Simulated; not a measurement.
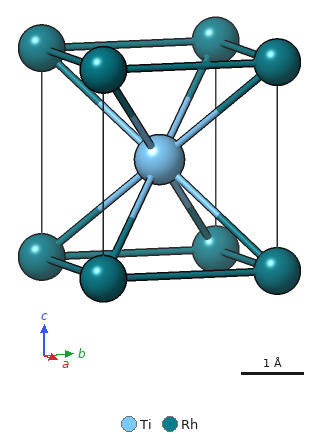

Lattice vibrations of crystalline TiRh, space group P4/mmm (No. 123), at the zone centre. The picture is a ball-and-stick view of the cell of the calculation, seen slightly off an axis.

All numbers below come from an electronic-structure code, DFT PBE, scalar-relativistic, plane waves, PAW.

The input:
```yaml
crystal:
  lattice:
    - [2.9751494838, 0.0, 0.0]
    - [0.0, 2.9751494838, 0.0]
    - [0.0, 0.0, 3.3946551863]
  atoms:
    - { symbol: Ti, position: [0.5, 0.5, 0.5] }
    - { symbol: Rh, position: [0.0, 0.0, 0.0] }
basis:
  ecutwfc: 420
kpoints:
  mp_grid: { grid: [20, 20, 16] }
hamiltonian:
  xc: pbe
scf:
  occupations: { method: fermi_dirac, width: 0.15 }
output:
  eigenvalues: true
phonons:
  method: dfpt
  eigenvectors: true
```

Run as
```bash
dft run input.yaml --threads 1 --pin off --max-ram 2560MiB --backend cpu --events-out ev --progress --plain --runs-dir out
```

The frequencies depend somewhat on the k-mesh and the smearing.

Give the spectrum at this point.

Answer. The calculation's cell holds 2 atoms, so there are 3 optical modes, in 2 levels. The optical modes span E_u + A₂u. No level is unstable.

```json
{"level": "1", "symmetry": "E_u", "frequency (cm⁻¹)": "173", "activity": "infrared-active"}
{"level": "2", "symmetry": "A₂u", "frequency (cm⁻¹)": "187", "activity": "infrared-active"}
```

The crystal is a metal, so free carriers screen the infrared response.

The displacement patterns (one member of each degenerate set):

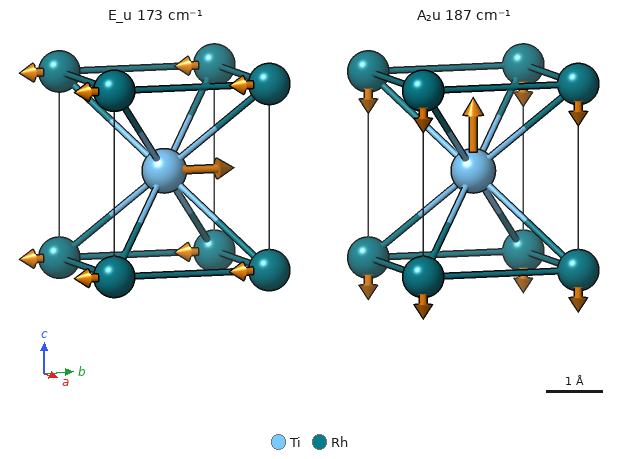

Run time: a run of the PBE phonon calculation behind this took 7.3 min on one thread of Arm Neoverse V1, with a peak memory of 1.7 GiB. The host was shared, so the time is rough. The program was a development build.
